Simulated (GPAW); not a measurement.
# CuS (Fm-3m) in GPAW: gruneisen with M06-L

Aim: the gruneisen of CuS with M06-L.

Program: GPAW 26.7.0. These are calculated values, not measurements. Logs are shortened: lines on timing, memory, paths and dates and some standing lists are left out, and cuts for length are marked. The log counts tension as positive stress, the text compression.

### Step 1. The crystal as given

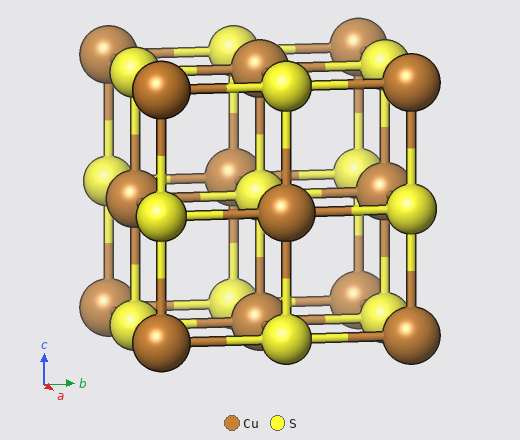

The structure, seen slightly off an axis (copper orange, sulfur yellow).

Measurements of this composition are mostly on another form, of space group No. 194.

### Step 2. Gruneisen, M06-L

File run.py:

```python
import json
import numpy as np
from ase import Atoms
from ase.constraints import FixSymmetry
from ase.filters import FrechetCellFilter
from ase.io import write
from ase.optimize import BFGS
from phonopy import Phonopy
from phonopy.structure.atoms import PhonopyAtoms
from gpaw import GPAW, PW

atoms = Atoms(['Cu', 'S'],
              cell=[[0.0, 2.439903, 2.439903],
                    [2.439903, 0.0, 2.439903],
                    [2.439903, 2.439903, 0.0]],
              scaled_positions=[[0.0, 0.0, 0.0],
                                [0.5, 0.5, 0.5]],
              pbc=True)

calc = GPAW(mode=PW(600),
            xc='M06-L',
            kpts={'size': (9, 9, 9), 'gamma': True},
            occupations={'name': 'fermi-dirac', 'width': 0.05},
            nbands=19,
            convergence={'density': 1e-06, 'eigenstates': 1e-09},
            maxiter=150,
            txt='gpaw.txt')
atoms.calc = calc
atoms.set_constraint(FixSymmetry(atoms))
BFGS(FrechetCellFilter(atoms), trajectory='relax.traj', logfile='-').run(fmax=0.005, steps=40)
atoms.set_constraint()
energy = atoms.get_potential_energy()
forces = atoms.get_forces()
stress = atoms.get_stress()
calc.write('gs.gpw')
write('result.traj', atoms)
print('Cell:', atoms.cell.cellpar().round(4))
print(atoms.get_scaled_positions().round(5))

def force_constants(scale):
    unit = PhonopyAtoms(symbols=atoms.get_chemical_symbols(), cell=atoms.cell[:] * scale**(1 / 3),
                        scaled_positions=atoms.get_scaled_positions())
    ph = Phonopy(unit, supercell_matrix=np.diag([1, 1, 1]), primitive_matrix=np.eye(3), symprec=1e-4)
    ph.generate_displacements(distance=0.03)
    forces = []
    for i, sc in enumerate(ph.supercells_with_displacements):
        a = Atoms(sc.symbols, cell=sc.cell, scaled_positions=sc.scaled_positions, pbc=True)
        c = GPAW(mode=PW(510),
                 xc='M06-L',
                 kpts={'size': (9, 9, 9), 'gamma': True},
                 occupations={'name': 'fermi-dirac', 'width': 0.05},
                 nbands=19,
                 convergence={'density': 1e-06, 'eigenstates': 1e-09},
                 maxiter=150,
                 txt=f'disp-{scale:.3f}-{i:02d}.txt')
        a.calc = c
        f = a.get_forces()
        forces.append(f - f.mean(axis=0))
        print(f'displacement {i}: drift', f.mean(axis=0).round(5), flush=True)
    ph.forces = forces
    ph.produce_force_constants()
    ph.symmetrize_force_constants()
    return ph

qpoints = [[0.0, 0.0, 0.0]]
results = {}
for scale in [0.99, 1.0, 1.01]:
    ph = force_constants(scale)
    ph.run_qpoints(qpoints)
    nu = ph.qpoints.frequencies * 33.35641  # THz to cm^-1
    results[f'{scale:.3f}'] = nu.tolist()
    for qp, f in zip(qpoints, nu):
        print(scale, np.round(qp, 4), f.round(2))

lo, mid, hi = (np.array(results[x]) for x in ('0.990', '1.000', '1.010'))
gamma = np.where(abs(mid) > 5, -(hi - lo) / (np.log(1.01 / 0.99) * np.where(abs(mid) > 5, mid, 1)), 0)
results['gamma'] = gamma.tolist()
print('Mode Grueneisen parameters:')
print(gamma.round(3))
json.dump(results, open('phonons.json', 'w'))
```

Potentials or basis: GPAW PAW data sets (gpaw-data 1.2.1), pw.

On the command line:

```bash
$ OMP_NUM_THREADS=1 python run.py
```

gpaw.txt:

```text
__  _  _
 | _ |_)|_||  |
 |__||  | ||/\| - 26.7.0

Input parameters:
  mode=PW(ecut=600.0),
  convergence={'density': 1e-06, 'eigenstates': 1e-09},
  kpts=MonkhorstPack(size=(9, 9, 9), gamma=True),
  maxiter=150,
  nbands=19,
  occupations=Occupations(name='fermi-dirac', width=0.05),
  xc=XC(name='M06-L')

Diagonalizing LCAO Hamiltonian
Converting LCAO to pw mode

               S

       Cu

Atoms  # Å, Bohr magnetons
|   | symbol |        x |        y |        z |    initial magnetic moments |
|---|--------|----------|----------|----------|-----------------------------|
| 0 |     Cu | 0.000000 | 0.000000 | 0.000000 | ( 0.0000,  0.0000,  0.0000) |
| 1 |      S | 2.439903 | 2.439903 | 2.439903 | ( 0.0000,  0.0000,  0.0000) |

Unit cell  # Å
| periodic |        x |        y |        z |  lengths |    angles |
|----------|----------|----------|----------|----------|-----------|
|      yes | 0.000000 | 2.439903 | 2.439903 | 3.450544 | 60.000000 |
|      yes | 2.439903 | 0.000000 | 2.439903 | 3.450544 | 60.000000 |
|      yes | 2.439903 | 2.439903 | 0.000000 | 3.450544 | 60.000000 |

Number of symmetries: 48
Symmetry operations  # r_c * U_cc + t_c -> r_c
|    | kind |            matrix            |
|----|------|------------------------------|
|  0 |  σ   |  1, 0, 0,  1, 0,-1,  1,-1, 0 |
|  1 |  C2  |  1, 0, 0,  1,-1, 0,  1, 0,-1 |
|  2 |  E   |  1, 0, 0,  0, 1, 0,  0, 0, 1 |
|  3 |  σ   |  1, 0, 0,  0, 0, 1,  0, 1, 0 |
|  4 |  C4  |  1, 0,-1,  1, 0, 0,  1,-1, 0 |
|  5 |  S6  |  1, 0,-1,  1,-1, 0,  1, 0, 0 |
|  6 |  σ   |  1, 0,-1,  0, 1,-1,  0, 0,-1 |
|  7 |  C3  |  1, 0,-1,  0, 0,-1,  0, 1,-1 |
[... 163 lines left out ...]
xc functional:
  name: M06-L with 2 nearest neighbor stencil

convergence criteria:
- Maximum integral of absolute [dens]ity change: 1e-06 electrons / valence electron
- Maximum integral of absolute [eigenst]ate change: 1e-09 eV^2 / valence electron
- Maximum [total energy] change in last 3 cyles: 0.0005 eV / valence electron
maximum number of iterations: 150

SCF iterations
|iter     | |      energy | eigst |  dens |
|---------|-|-------------|-------|-------|
|iter:   1| |  -57.312109 | +2.48 |       |
|iter:   2| |  -15.097761 | +0.97 | -0.50 |
|iter:   3| |  -16.485219 | -0.59 | -1.29 |
|iter:   4| |  -16.429813 | -2.18 | -1.40 |
|iter:   5| |  -16.554709 | -1.83 | -1.46 |
|iter:   6| |  -16.584826 | -2.71 | -1.81 |
|iter:   7| |  -16.606572 | -2.53 | -1.98 |
|iter:   8| |  -16.610985 | -3.99 | -2.36 |
|iter:   9| |  -16.616616 | -3.59 | -2.42 |
|iter:  10| |  -16.616440c| -4.67 | -2.72 |
|iter:  11| |  -16.617569c| -4.18 | -2.83 |
|iter:  12| |  -16.617941c| -4.52 | -3.07 |
|iter:  13| |  -16.617951c| -5.23 | -3.44 |
|iter:  14| |  -16.617949c| -5.56 | -3.81 |
|iter:  15| |  -16.617944c| -6.46 | -4.04 |
|iter:  16| |  -16.617943c| -6.49 | -4.79 |
|iter:  17| |  -16.617943c| -8.51 | -5.02 |
|iter:  18| |  -16.617943c| -8.00 | -5.39 |
|iter:  19| |  -16.617943c| -9.39c| -5.71 |
|iter:  20| |  -16.617943c| -9.89c| -6.21c|

Converged in 20 steps
Energy contributions relative to reference atoms: (reference = -55879.071739)

Energy contributions:
  Kinetic:           4.452554
  Coulomb:          -3.962999
  Zero:             -0.544104
  External:          0.000000
  Xc:              -16.558617
  Entropy:          -0.009553
  Spinorbit:         0.000000
  ----------------------------
  Free energy:     -16.622719
  Extrapolated:    -16.617943

dipole moment: (-10.390341, -10.390341, -10.390341)  # |e|*Ang
[... 25 lines left out ...]
No gap
No difference between direct/indirect transitions

Stress tensor  # eV/Ang^3
|         x |         y |         z |
|-----------|-----------|-----------|
| -0.004358 | -0.000000 | -0.000000 |
| -0.000000 | -0.004358 |  0.000000 |
| -0.000000 |  0.000000 | -0.004358 |

Forces  # eV/Ang
|        x |        y |       z |
|----------|----------|---------|
|  0.00000 | -0.00000 | 0.00000 |  # Cu   0
| -0.00000 |  0.00000 | 0.00000 |  # S    1

Interpolating wave functions to new cell

               S

       Cu

Atoms  # Å, Bohr magnetons
|   | symbol |        x |        y |        z |    initial magnetic moments |
|---|--------|----------|----------|----------|-----------------------------|
| 0 |     Cu | 0.000000 | 0.000000 | 0.000000 | ( 0.0000,  0.0000,  0.0000) |
| 1 |      S | 2.441007 | 2.441007 | 2.441007 | ( 0.0000,  0.0000,  0.0000) |

Unit cell  # Å
| periodic |        x |        y |        z |  lengths |    angles |
|----------|----------|----------|----------|----------|-----------|
|      yes | 0.000000 | 2.441007 | 2.441007 | 3.452105 | 60.000000 |
|      yes | 2.441007 | 0.000000 | 2.441007 | 3.452105 | 60.000000 |
|      yes | 2.441007 | 2.441007 | 0.000000 | 3.452105 | 60.000000 |

Number of symmetries: 48
Symmetry operations  # r_c * U_cc + t_c -> r_c
|    | kind |            matrix            |
|----|------|------------------------------|
|  0 |  σ   |  1, 0, 0,  1, 0,-1,  1,-1, 0 |
|  1 |  C2  |  1, 0, 0,  1,-1, 0,  1, 0,-1 |
|  2 |  E   |  1, 0, 0,  0, 1, 0,  0, 0, 1 |
|  3 |  σ   |  1, 0, 0,  0, 0, 1,  0, 1, 0 |
|  4 |  C4  |  1, 0,-1,  1, 0, 0,  1,-1, 0 |
|  5 |  S6  |  1, 0,-1,  1,-1, 0,  1, 0, 0 |
|  6 |  σ   |  1, 0,-1,  0, 1,-1,  0, 0,-1 |
|  7 |  C3  |  1, 0,-1,  0, 0,-1,  0, 1,-1 |
[... 163 lines left out ...]
xc functional:
  name: M06-L with 2 nearest neighbor stencil

convergence criteria:
- Maximum integral of absolute [dens]ity change: 1e-06 electrons / valence electron
- Maximum integral of absolute [eigenst]ate change: 1e-09 eV^2 / valence electron
- Maximum [total energy] change in last 3 cyles: 0.0005 eV / valence electron
maximum number of iterations: 150

SCF iterations
|iter     | |      energy | eigst |  dens |
|---------|-|-------------|-------|-------|
|iter:   1| |-1505269.412073 | +8.34 |       |
|iter:   2| |  -17.246354 | +2.70 | +0.02 |
|iter:   3| |  -17.884058 | +1.31 | -0.69 |
|iter:   4| |  -17.042100 | -0.99 | -1.05 |
|iter:   5| |  -16.524957 | -1.99 | -1.12 |
|iter:   6| |  -16.366857 | -2.15 | -1.26 |
|iter:   7| |  -16.367884 | -3.20 | -1.41 |
|iter:   8| |  -16.376017 | -2.26 | -1.44 |
|iter:   9| |  -16.408843 | -2.77 | -1.58 |
|iter:  10| |  -16.416152 | -3.72 | -1.61 |
|iter:  11| |  -16.421193 | -4.87 | -1.63 |
|iter:  12| |  -16.539908 | -1.72 | -1.65 |
|iter:  13| |  -16.597144 | -2.10 | -2.17 |
|iter:  14| |  -16.613432 | -2.55 | -2.66 |
|iter:  15| |  -16.618290 | -2.89 | -2.98 |
|iter:  16| |  -16.618284c| -4.39 | -3.23 |
|iter:  17| |  -16.618301c| -4.57 | -3.83 |
|iter:  18| |  -16.618288c| -5.83 | -4.18 |
|iter:  19| |  -16.618288c| -6.61 | -4.44 |
|iter:  20| |  -16.618288c| -7.11 | -4.84 |
|iter:  21| |  -16.618288c| -8.19 | -5.36 |
|iter:  22| |  -16.618288c| -9.40c| -5.90 |
|iter:  23| |  -16.618288c| -9.10c| -6.29c|

Converged in 23 steps
Energy contributions relative to reference atoms: (reference = -55879.071739)

Energy contributions:
  Kinetic:           4.378004
  Coulomb:          -3.907164
  Zero:             -0.544419
  External:          0.000000
  Xc:              -16.539923
  Entropy:          -0.009573
  Spinorbit:         0.000000
  ----------------------------
  Free energy:     -16.623075
  Extrapolated:    -16.618288

dipole moment: (-10.394391, -10.394391, -10.394391)  # |e|*Ang
[... 25 lines left out ...]
No gap
No difference between direct/indirect transitions

Stress tensor  # eV/Ang^3
|         x |         y |         z |
|-----------|-----------|-----------|
| -0.003509 | -0.000000 |  0.000000 |
| -0.000000 | -0.003509 |  0.000000 |
|  0.000000 |  0.000000 | -0.003509 |

Forces  # eV/Ang
|        x |        y |        z |
|----------|----------|----------|
|  0.00000 | -0.00000 | -0.00000 |  # Cu   0
| -0.00000 |  0.00000 |  0.00000 |  # S    1

Interpolating wave functions to new cell

               S

       Cu

Atoms  # Å, Bohr magnetons
|   | symbol |        x |        y |        z |    initial magnetic moments |
|---|--------|----------|----------|----------|-----------------------------|
| 0 |     Cu | 0.000000 | 0.000000 | 0.000000 | ( 0.0000,  0.0000,  0.0000) |
| 1 |      S | 2.445603 | 2.445603 | 2.445603 | ( 0.0000,  0.0000,  0.0000) |

Unit cell  # Å
| periodic |        x |        y |        z |  lengths |    angles |
|----------|----------|----------|----------|----------|-----------|
|      yes | 0.000000 | 2.445603 | 2.445603 | 3.458606 | 60.000000 |
|      yes | 2.445603 | 0.000000 | 2.445603 | 3.458606 | 60.000000 |
|      yes | 2.445603 | 2.445603 | 0.000000 | 3.458606 | 60.000000 |

Number of symmetries: 48
Symmetry operations  # r_c * U_cc + t_c -> r_c
|    | kind |            matrix            |
|----|------|------------------------------|
|  0 |  σ   |  1, 0, 0,  1, 0,-1,  1,-1, 0 |
|  1 |  C2  |  1, 0, 0,  1,-1, 0,  1, 0,-1 |
|  2 |  E   |  1, 0, 0,  0, 1, 0,  0, 0, 1 |
|  3 |  σ   |  1, 0, 0,  0, 0, 1,  0, 1, 0 |
|  4 |  C4  |  1, 0,-1,  1, 0, 0,  1,-1, 0 |
|  5 |  S6  |  1, 0,-1,  1,-1, 0,  1, 0, 0 |
|  6 |  σ   |  1, 0,-1,  0, 1,-1,  0, 0,-1 |
|  7 |  C3  |  1, 0,-1,  0, 0,-1,  0, 1,-1 |
[... 163 lines left out ...]
xc functional:
  name: M06-L with 2 nearest neighbor stencil

convergence criteria:
- Maximum integral of absolute [dens]ity change: 1e-06 electrons / valence electron
- Maximum integral of absolute [eigenst]ate change: 1e-09 eV^2 / valence electron
- Maximum [total energy] change in last 3 cyles: 0.0005 eV / valence electron
maximum number of iterations: 150

SCF iterations
|iter     | |      energy | eigst |  dens |
|---------|-|-------------|-------|-------|
|iter:   1| |-2271.176898 | +5.71 |       |
|iter:   2| |   -9.972391 | +2.23 | -0.21 |
|iter:   3| |  -16.916076 | +0.85 | -0.73 |
|iter:   4| |  -16.985687 | -1.82 | -1.27 |
|iter:   5| |  -16.633187 | -2.28 | -1.28 |
|iter:   6| |  -16.587330 | -3.08 | -1.50 |
|iter:   7| |  -16.599501 | -3.83 | -1.57 |
|iter:   8| |  -16.566882 | -3.20 | -1.56 |
|iter:   9| |  -16.567776 | -2.42 | -1.65 |
|iter:  10| |  -16.559502c| -3.15 | -1.76 |
|iter:  11| |  -16.563189c| -4.27 | -1.88 |
|iter:  12| |  -16.576560 | -2.70 | -1.90 |
|iter:  13| |  -16.602210 | -2.44 | -2.21 |
|iter:  14| |  -16.620898 | -2.30 | -2.52 |
|iter:  15| |  -16.618794 | -3.29 | -2.95 |
|iter:  16| |  -16.618794c| -4.61 | -3.24 |
|iter:  17| |  -16.618880c| -4.38 | -3.56 |
|iter:  18| |  -16.618879c| -6.85 | -4.51 |
|iter:  19| |  -16.618879c| -7.02 | -4.81 |
|iter:  20| |  -16.618879c| -8.60 | -5.36 |
|iter:  21| |  -16.618879c| -8.84 | -5.60 |
|iter:  22| |  -16.618879c| -9.52c| -6.18c|
[... 42 lines left out ...]
No gap
No difference between direct/indirect transitions

Stress tensor  # eV/Ang^3
|         x |         y |         z |
|-----------|-----------|-----------|
| -0.000135 | -0.000000 | -0.000000 |
| -0.000000 | -0.000135 |  0.000000 |
| -0.000000 |  0.000000 | -0.000135 |

Forces  # eV/Ang
|       x |        y |        z |
|---------|----------|----------|
| 0.00000 |  0.00000 |  0.00000 |  # Cu   0
| 0.00000 | -0.00000 | -0.00000 |  # S    1

# Writing to gs.gpw (mode='')
```

Wall time 36 min (1 thread of Arm Neoverse V1, shared host); peak memory 0.85 GiB.

What came out:

```
Free energy                   : -16.6237 eV
Relaxed volume                : 14.63 Å³/atom
Relaxed cell                  : a = 3.459 Å, b = 3.459 Å, c = 3.459 Å, α = 60.00°, β = 60.00°, γ = 60.00°
Space group after relaxing    : Fm-3m (No. 225)
Pressure after relaxing       : 0.0 GPa
Band gap on the k mesh        : none (metal or under the smearing width)
Highest phonon frequency at Γ : 179 cm⁻¹
```

Final structure:
```
Cu S
1.0
     0.00000    2.44560    2.44560
     2.44560    0.00000    2.44560
     2.44560    2.44560    0.00000
Cu S
1 1
Direct
  0.00000 0.00000 0.00000
  0.50000 0.50000 0.50000
```

Levels at points of the mesh, in eV from the Fermi level:
| k point | band 6 | band 7 | band 8 | band 9 | band 10 | band 11 | band 12 | band 13 |
| --- | --- | --- | --- | --- | --- | --- | --- | --- |
| (0.00, 0.00, 0.00) | -2.81 | -0.98 | -0.98 | -0.98 | 4.37 | 10.13 | 10.13 | 10.13 |

Phonon frequencies in cm⁻¹ (negative: imaginary):
| q point | frequencies |
| --- | --- |
| (0.000, 0.000, 0.000) | 0 0 0 179 179 179 |

Mode Grüneisen parameters of phonons at Γ, in order of frequency: 3.85, 3.85, 3.85

Caveat: the cutoff is short for stress and forces, so pressures can be off by a GPa or more; the density grid can change from cell to cell, which puts small steps into energies and stress; the PAW data sets were made with another functional, which shifts forces and pressure a little; an odd number of electrons without spin polarisation forces a metal; a magnetic or distorted state may lie lower; the run has no spin polarisation, which matters if the crystal is magnetic.
